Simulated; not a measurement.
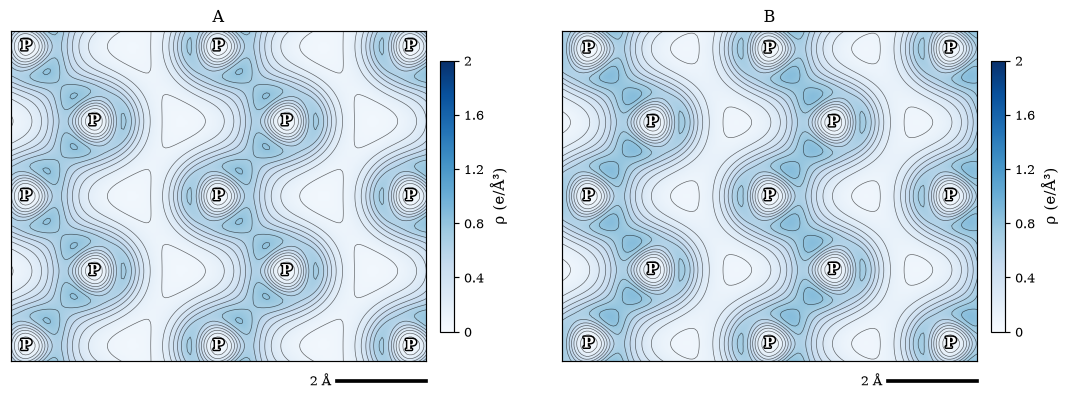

P. The valence pseudo-density of two cells that differ in size and shape, on the (11̄0) plane of each (indices in the axes of the calculation cell), at one length scale and on one colour scale: A has 19.0 Å³ an atom and B 17.4.

Method: DFT PBEsol, scalar-relativistic, plane waves, PAW.

In a PAW calculation such maps are meaningful between the atoms, not at the nuclei.

The larger cell:

```
P
1.0
     1.68359   -5.22254    0.00000
     1.68359    5.22254    0.00000
     0.00000    0.00000    4.32309
P
4
Direct
  0.10528 0.89472 0.92713
  0.60528 0.39472 0.57287
  0.89472 0.10528 0.07287
  0.39472 0.60528 0.42713
```

The smaller cell: a = 5.406 Å, b = 5.406 Å, c = 4.071 Å, α = 90.00°, β = 90.00°, γ = 144.26°.

Question: What changes from the larger cell to the smaller?

Answer: From the larger cell to the smaller, the shortest P–P contact goes from 2.28 to 2.20 Å, and the density at its midpoint from 0.69 to 0.78 e/Å³; the pressure goes from −4.5 to 2.6 GPa.

Time and hardware: of two timed runs behind this (PBEsol single point; inputs of 4 atoms), the shorter took 8.2 s of wall time and the longer 8.8 s, on 2 threads of AMD EPYC 9R45 (Zen 5). The hosts were shared, and the program was a development build.
